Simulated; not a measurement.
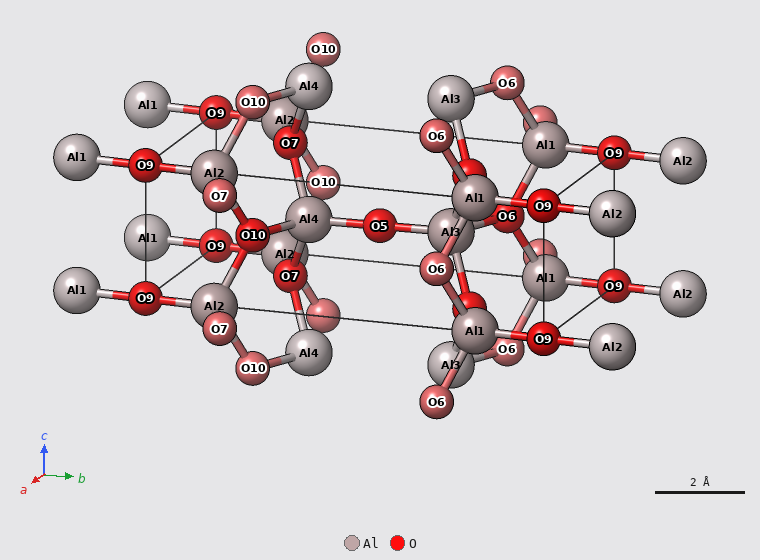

Figure 1. The structure (ball-and-stick view of the cell of the calculation, seen slightly off an axis; neighbours outside the cell are drawn fainter; atoms are numbered from 1 in the order of the input). Near neighbours in the crystal (not all of them lie inside the picture): Al has 4 O at 1.68 to 1.82 Å; O has 2 Al at 1.68 Å; O has 3 Al at 1.82 Å.

# What a change does: single-point calculation on Al2O3

System: Al2O3 (Pnnm, 10 atoms in the cell).
Method of the first run: Kohn-Sham DFT of a periodic cell, PBE, built-in PAW, no spin polarisation.

The structure derives from a Materials Project entry. Text and figures count atoms from 1; the logs count them from 0 in places.

The input, the first run:
```yaml
crystal:
  lattice:
    - [4.613777, 0.0, 0.0]
    - [0.0, 9.563279, 0.0]
    - [0.0, 0.0, 3.119862]
  atoms:
    - { symbol: Al, position: [0.982975, 0.824573, 0.0] }
    - { symbol: Al, position: [0.017025, 0.175427, 0.0] }
    - { symbol: Al, position: [0.482975, 0.675427, 0.5] }
    - { symbol: Al, position: [0.517025, 0.324573, 0.5] }
    - { symbol: O, position: [0.5, 0.5, 0.5] }
    - { symbol: O, position: [0.123635, 0.75305, 0.5] }
    - { symbol: O, position: [0.376365, 0.25305, 0.0] }
    - { symbol: O, position: [0.623635, 0.74695, 0.0] }
    - { symbol: O, position: [0.0, 0.0, 0.0] }
    - { symbol: O, position: [0.876365, 0.24695, 0.5] }
hamiltonian:
  xc: pbe
  pseudopotentials: { kind: paw }
kpoints:
  mp_grid: { grid: [6, 3, 9] }
scf:
  occupations: { method: fermi_dirac, width: 0.05 }
basis:
  ecutwfc: "300 eV"
output:
  forces: true
  stress: true
  eigenvalues: true
```

Command:
```bash
dft run input.yaml --threads 4 --pin off --max-ram 11264MiB --backend cpu --events-out ev --progress --plain --runs-dir out
```

Hardware: 4 threads of Arm Neoverse V1, 24 GiB of memory available, shared host.

Output, shortened to warnings, some set-up lines, iterations and results (the first run):
```
Warning: basis.ecutwfc = 300 eV is below the records' recommended 420 eV, and the density's cutoff is lower with it unless basis.ecutrho_ratio is high enough to keep the records' density cutoff: compare with a run at a higher cutoff
Basis set: ecut = 300 eV, 1627 PW (Γ), exchange–correlation on 54×120×36 points (8 copies of the dense FFT grid, shifted against one another)
Symmetry: 8 space group operations
k-points: 40 of 162
Initial density: superposition of atomic densities (neutral atoms: chi_scale 0, normalization atom), corrected by the library's trained network
[...]
SCF iter   1: F=—  HF=-5565.873184 eV  |F-HF|=—  |Δ(HF+E_count)|=         —  Δρ=1.69e-2  dr2=9.92e-2  ethr=1.77e-3  ⟨swp⟩=6.7  Hψ=6940  notcnv=0  defer=4
SCF iter   2: F=—  HF=-5565.871551 eV  |F-HF|=—  |Δ(HF+E_count)|=   1.63e-3  Δρ=6.60e-3  dr2=1.49e-2  ethr=2.07e-4  ⟨swp⟩=2.4  Hψ=2710  notcnv=0  defer=133
SCF iter   3: F=—  HF=-5565.879206 eV  |F-HF|=—  |Δ(HF+E_count)|=   7.66e-3  Δρ=3.26e-3  dr2=2.84e-3  ethr=3.11e-5  ⟨swp⟩=2.8  Hψ=1934  notcnv=0  defer=93
SCF iter   4: F=—  HF=-5565.882433 eV  |F-HF|=—  |Δ(HF+E_count)|=   3.23e-3  Δρ=4.20e-4  dr2=2.09e-4  ethr=5.91e-6  ⟨swp⟩=2.0  Hψ=2185  notcnv=0  defer=93
SCF iter   5: F=—  HF=-5565.882409 eV  |F-HF|=—  |Δ(HF+E_count)|=   2.42e-5  Δρ=1.00e-4  dr2=2.52e-5  ethr=4.35e-7  ⟨swp⟩=2.4  Hψ=1981  notcnv=0  defer=93
SCF iter   6: F=—  HF=-5565.883894 eV  |F-HF|=—  |Δ(HF+E_count)|=   1.49e-3  Δρ=2.39e-5  dr2=9.14e-7  ethr=5.25e-8  ⟨swp⟩=2.0  Hψ=2043  notcnv=0  defer=93
SCF iter   7: F=-5565.883895 eV  HF=-5565.883895 eV  |F-HF|=3.68e-8  |Δ(HF+E_count)|=   9.15e-7  Δρ=4.12e-6  dr2=2.65e-8  ethr=2.08e-10  ⟨swp⟩=11.3  Hψ=6593  notcnv=0
SCF 1 converged in 7 iterations: F = -5565.883895 eV  dr2 = 2.65e-8
SCF converged after 7 iterations
Free energy (F): -5565.883895 eV
Harris-Foulkes:  -5565.883895 eV  (|F-HF|=3.68e-8)
Internal energy: -5565.883895 eV  (E = F + TS)
E sigma→0 (E₀):  -5565.883895 eV
Fermi energy:    4.666462 eV
--- Per-component energies (eV) ---
  E_band       = -188.861400
  E_kinetic    = 1184.667310
  E_local      = -3049.493819  (includes V_loc(G=0)·N_el)
  E_nonlocal   = 310.645876
  E_hartree    = 1143.767630
  E_xc         = -611.773096
  E_vxc        = -693.562971  (∫ρ·V_xc dr)
  E_paw        = -2817.359666  (= ΣΔE_a)
  E_vpaw       = -228.714286  (= ΣTr[D̂ρ^β])
  E_aug_tail   = 0.059824  (compensation charges beyond the density's cutoff)
  E_ewald      = -1726.397955
  E_smearing   = -0.000000  (= −TS)
  E_closure    = 0.000000  (closes the sum)
  Σ components = -5565.883895   (vs F -5565.883895, Δ=0.00e0)
--- Forces (eV/Å), atoms counted from 1 ---
  atom   1  Al    -0.04858504    -0.10778643     0.00000000
  atom   2  Al     0.04858504     0.10778643     0.00000000
  atom   3  Al    -0.04858504     0.10778643     0.00000000
  atom   4  Al     0.04858504    -0.10778643     0.00000000
  atom   5  O      0.00000000     0.00000000     0.00000000
  atom   6  O      0.14635864    -0.11314150     0.00000000
  atom   7  O     -0.14635864    -0.11314150     0.00000000
  atom   8  O      0.14635864     0.11314150     0.00000000
  atom   9  O      0.00000000    -0.00000000     0.00000000
  atom  10  O     -0.14635864     0.11314150     0.00000000
  max |Σ_I F_I| component: 2.78e-17 eV/Å
--- Stress (GPa, compression-positive) ---
        1.051129       0.000000       0.000000
        0.000000       2.702552       0.000000
        0.000000       0.000000      -2.834525
  P = ⅓ Tr σ = 0.3064 GPa (3.064 kbar)
```

The input of the second run differs as follows (lines with − go, lines with + come):
```diff
-  mp_grid: { grid: [6, 3, 9] }
+  mp_grid: { grid: [4, 2, 5] }
-basis:
-  ecutwfc: "300 eV"
```

What does this change do to the results?

The free energy of the second run is 276.5 meV per atom lower, the joint effect of these numerical settings. The gap on the mesh goes from 3.48 to 3.52 eV. The pressure goes from 0.31 to 0.00 GPa. The number of SCF iterations is the same. The irreducible k-points go from 40 to 18. The plane waves at Γ go from 1627 to 2707.

Output, shortened to warnings, some set-up lines, iterations and results (the second run):
```
Basis set: ecut = 420 eV, 2707 PW (Γ), exchange–correlation on 64×128×48 points (8 copies of the dense FFT grid, shifted against one another)
Symmetry: 8 space group operations
k-points: 18 of 40
Initial density: superposition of atomic densities (neutral atoms: chi_scale 0, normalization atom), corrected by the library's trained network
[...]
SCF iter   1: F=—  HF=-5568.649477 eV  |F-HF|=—  |Δ(HF+E_count)|=         —  Δρ=1.48e-3  dr2=1.90e-3  ethr=1.77e-3  ⟨swp⟩=6.6  Hψ=3078  notcnv=0  defer=7
SCF iter   2: F=—  HF=-5568.649687 eV  |F-HF|=—  |Δ(HF+E_count)|=   2.10e-4  Δρ=8.09e-4  dr2=8.33e-4  ethr=3.95e-6  ⟨swp⟩=2.0  Hψ=1218  notcnv=0  defer=35
SCF iter   3: F=—  HF=-5568.649885 eV  |F-HF|=—  |Δ(HF+E_count)|=   1.99e-4  Δρ=7.04e-4  dr2=4.76e-4  ethr=1.74e-6  ⟨swp⟩=2.0  Hψ=1032  notcnv=0  defer=5
SCF iter   4: F=—  HF=-5568.649776 eV  |F-HF|=—  |Δ(HF+E_count)|=   1.09e-4  Δρ=1.96e-4  dr2=4.15e-5  ethr=9.92e-7  ⟨swp⟩=2.1  Hψ=810  notcnv=0  defer=5
SCF iter   5: F=—  HF=-5568.649026 eV  |F-HF|=—  |Δ(HF+E_count)|=   7.50e-4  Δρ=6.75e-5  dr2=5.03e-6  ethr=8.65e-8  ⟨swp⟩=2.1  Hψ=960  notcnv=0  defer=5
SCF iter   6: F=—  HF=-5568.649027 eV  |F-HF|=—  |Δ(HF+E_count)|=   1.53e-6  Δρ=4.50e-5  dr2=2.17e-6  ethr=1.05e-8  ⟨swp⟩=2.0  Hψ=920  notcnv=0  defer=5
SCF iter   7: F=-5568.649027 eV  HF=-5568.649027 eV  |F-HF|=2.66e-8  |Δ(HF+E_count)|=   2.90e-7  Δρ=7.95e-6  dr2=6.20e-8  ethr=2.08e-10  ⟨swp⟩=6.1  Hψ=2712  notcnv=0
SCF 1 converged in 7 iterations: F = -5568.649027 eV  dr2 = 6.20e-8
SCF converged after 7 iterations
Free energy (F): -5568.649027 eV
Harris-Foulkes:  -5568.649027 eV  (|F-HF|=2.66e-8)
Internal energy: -5568.649027 eV  (E = F + TS)
E sigma→0 (E₀):  -5568.649027 eV
Fermi energy:    4.668681 eV
--- Per-component energies (eV) ---
  E_band       = -187.931500
  E_kinetic    = 1166.446605
  E_local      = -3052.707152  (includes V_loc(G=0)·N_el)
  E_nonlocal   = 327.253343
  E_hartree    = 1146.032952
  E_xc         = -606.606362
  E_vxc        = -686.889728  (∫ρ·V_xc dr)
  E_paw        = -2822.685545  (= ΣΔE_a)
  E_vpaw       = -234.126807  (= ΣTr[D̂ρ^β])
  E_aug_tail   = 0.015087  (compensation charges beyond the density's cutoff)
  E_ewald      = -1726.397955
  E_smearing   = -0.000000  (= −TS)
  E_closure    = -0.000000  (closes the sum)
  Σ components = -5568.649027   (vs F -5568.649027, Δ=0.00e0)
--- Forces (eV/Å), atoms counted from 1 ---
  atom   1  Al    -0.04791073    -0.02668679     0.00000000
  atom   2  Al     0.04791073     0.02668679     0.00000000
  atom   3  Al    -0.04791073     0.02668679     0.00000000
  atom   4  Al     0.04791073    -0.02668679     0.00000000
  atom   5  O      0.00000000     0.00000000     0.00000000
  atom   6  O      0.15324633    -0.11225474     0.00000000
  atom   7  O     -0.15324633    -0.11225474     0.00000000
  atom   8  O      0.15324633     0.11225474     0.00000000
  atom   9  O      0.00000000     0.00000000     0.00000000
  atom  10  O     -0.15324633     0.11225474     0.00000000
  max |Σ_I F_I| component: 2.78e-17 eV/Å
--- Stress (GPa, compression-positive) ---
        1.273342       0.000000       0.000000
        0.000000       1.675039       0.000000
        0.000000       0.000000      -2.933418
  P = ⅓ Tr σ = 0.0050 GPa (0.050 kbar)
```

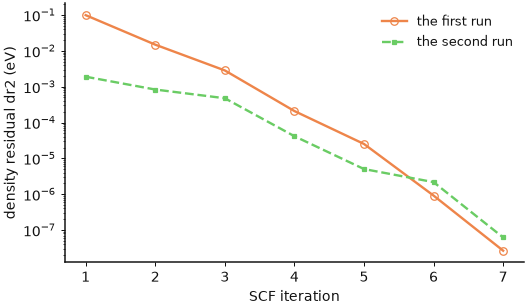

Figure 2. Convergence of the two runs: density residual dr2 against the SCF iteration. The first run takes 7 iterations in all, and the second run takes 7.

The two runs side by side:

| quantity | the first run | the second run |
| --- | --- | --- |
| outcome | converged | converged |
| free energy per atom (eV) | −556.5884 | −556.8649 |
| gap on the mesh (eV) | 3.48 | 3.52 |
| pressure (GPa) | 0.31 | 0.00 |
| largest force (eV/Å) | 0.185 | 0.190 |
| SCF iterations | 7 | 7 |
| irreducible k-points | 40 | 18 |
| plane waves at Γ | 1627 | 2707 |
| wall time (shared host) | 2.1 s | 1.5 s |

For the first run: Warnings: the cutoff is below the recommended one.
